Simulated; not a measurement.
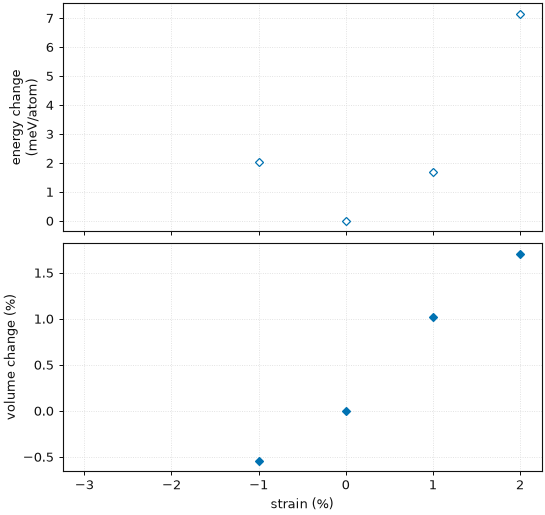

The picture above shows the energy change and volume change against strain for TiCo, space group Pm-3m (No. 221).

The given structure:
```yaml
crystal:
  lattice:
    - [2.93851, 0.00000, 0.00000]
    - [0.00000, 2.93851, 0.00000]
    - [0.00000, 0.00000, 2.93851]
  atoms:
    - { symbol: Ti, position: [0.00000, 0.00000, 0.00000] }
    - { symbol: Co, position: [0.50000, 0.50000, 0.50000] }
```

How it was computed, with an electronic-structure code: energy, stress and cell of a relaxed crystal along a series of strains, atoms and what the cell freedom names relaxed within the symmetry; plane waves with PAW datasets, Γ-centred k mesh; energies extrapolated to zero smearing. Level: PBEsol, collinear spin. The state reached is ferromagnetic.

```
       setting                      value
   wave cutoff                     420 eV
        k mesh                   18×18×18
   occupations                   Gaussian
smearing width                     0.1 eV
   strain kind    biaxial in the ab plane
  cell freedom  length and tilt of c free
```

The points at strain −3 % and −2 % are left out of the plot. What values does the calculation give there?

```csv
strain (%),energy change (meV/atom),volume change (%)
-3,10.98,-1.78
-2,5.39,-1.07
```

Caveats: given cell holds a small stress on this mesh.

Wall times with 2 atoms in the input: PBEsol single point, 12 s; PBEsol cell relaxation (5 runs), 94 s to 2.8 min each. They ran on one thread of Intel Xeon 6975P-C (Granite Rapids). Launch command: `dft run input.yaml --threads 1 --pin off --max-ram 2560MiB --backend cpu --events-out ev --progress --plain --runs-dir out`. Each time covers all that its run computed. The hosts were shared, so the times are rough. The program was a development build.
